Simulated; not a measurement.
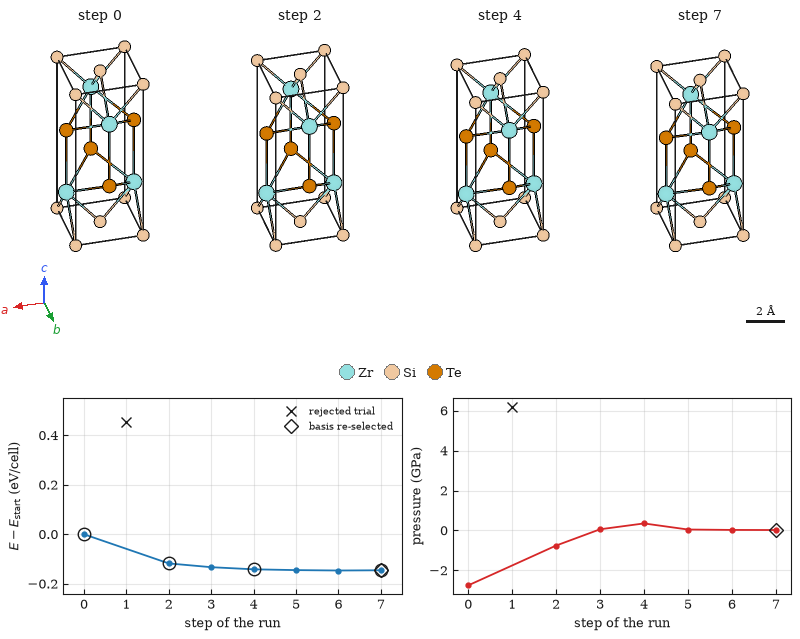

Frames of a relaxation of solid ZrSiTe (set up in P4/nmm) (coarse preliminary run), marked on the history of the run. A ball-and-stick model of the cell of the calculation, seen from a free direction.

All numbers below come from DFT PBE+D3(BJ), scalar-relativistic, plane waves, PAW. Set-up: plane-wave cutoff 420 eV; k-point mesh 6 × 6 × 2; occupations gaussian; smearing width 0.1 eV; no spin polarisation; cell and atoms relaxed; force threshold 0.05 eV/Å; at most 70 steps.

### Describe the path.

Over 5 accepted moves (7 points after the start) the energy falls by 0.145 eV per cell of the calculation. Largest force component: 1.2 eV/Å at the start, 0.005 eV/Å at the end. The pressure goes from −2.75 to 0.02 GPa. The line search rejected the trial step at point 1 of the run. At 1 point the geometry stayed and the basis and grid were re-selected for the new cell (energy shift of 0.9 meV per cell of the calculation at most each time). The largest moves relative to the cell, 0.092 Å, are those of Te atoms. By element the largest moves are Te 0.092 Å, Zr 0.032 Å. Si stays in place. Cell: a = b 3.690 → 3.708 Å (+0.5 %), c 9.560 → 8.970 Å (−6.2 %). Volume −5.3 %. Some distances before and after: Te–Zr 3.920 → 3.553 Å, Si–Zr 2.870 → 2.798 Å, Te–Zr 2.890 → 2.894 Å. Bond angles that change, for instance: Zr–Si–Zr 80.0° → 83.0°. The space group stays P4/nmm (No. 129). From step 0 to 2: Te atoms move most (0.07 Å), volume −3.2 %, energy −0.118 eV per cell of the calculation. From step 2 to 4: Zr atoms move most (0.02 Å), volume −1.8 %, energy −23.8 meV per cell of the calculation. From step 4 to 7: Zr atoms move most (0.03 Å), volume −0.3 %, energy −3.9 meV per cell of the calculation.

| step | E − E(0), meV/atom | largest force component, eV/Å | pressure, GPa | volume, Å³/atom | note |
| --- | --- | --- | --- | --- | --- |
| 0 | 0.00 | 1.1767 | -2.75 | 21.695 |  |
| 1 | 75.90 | 3.3127 | 6.20 | 20.368 | rejected |
| 2 | -19.63 | 0.1493 | -0.76 | 21.001 |  |
| 3 | -22.17 | 0.2157 | 0.06 | 20.829 |  |
| 4 | -23.60 | 0.1986 | 0.35 | 20.622 |  |
| 5 | -24.14 | 0.0720 | 0.05 | 20.492 |  |
| 6 | -24.40 | 0.0049 | 0.03 | 20.554 |  |
| 7 | -24.25 | 0.0050 | 0.02 | 20.554 | same geometry, new basis |

Cost: the PBE+D3(BJ) cell relaxation behind this (6 atoms in its input) took 27 s (wall time) on 2 threads of Intel Xeon Platinum 8488C (Sapphire Rapids), with a peak memory of 0.54 GiB. Launch command: `dft run input.yaml --threads 2 --pin off --max-ram 5120MiB --backend cpu --events-out ev --progress --plain --runs-dir out`. The host was shared, so the time is rough. The program was a development build.
